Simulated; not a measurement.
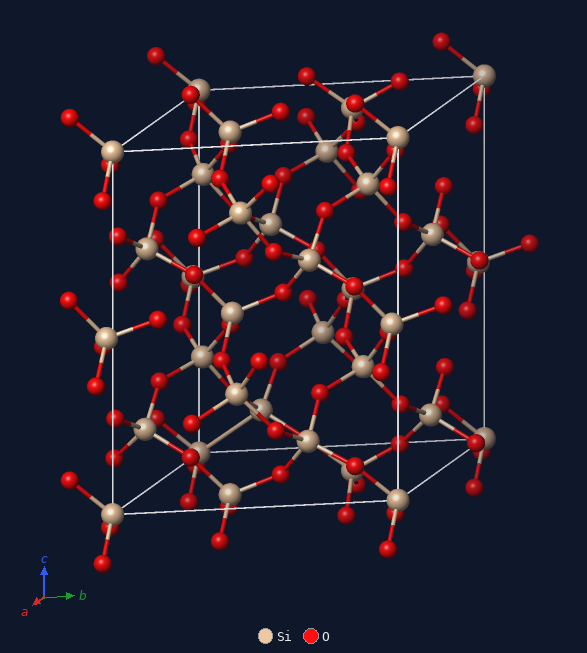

An orthographic ball-and-stick view of the structure, slightly off an axis. Atoms at the boundary of the simulation cell (the box) are drawn once for each face, edge or corner they touch. Some atoms of the next cells are drawn as well.

Bond cut-offs: O–Si up to 2.05 Å, Si–Si up to 2.58 Å (cut-off distances).

The composition is Si18O35.

Q: What is O bonded to?

A: Each O has two Si in a bent arrangement.

Q: Is the bonded network molecular, chain-like, layered or three-dimensional?

A: The bonds build a three-dimensional framework.

It goes back to a measured structure from the Crystallography Open Database, repeated into a supercell with a point defect put in. The atoms were relaxed in a fixed cell with DFT, PBE, plane-wave PAW, scalar-relativistic, frozen cores.

The run behind this (53 atoms in its input) took 3 min (wall time) on 4 threads of Intel Xeon Platinum 8488C (Sapphire Rapids), with a peak memory of 3.4 GiB. The host was shared with other jobs. The program was a development build.
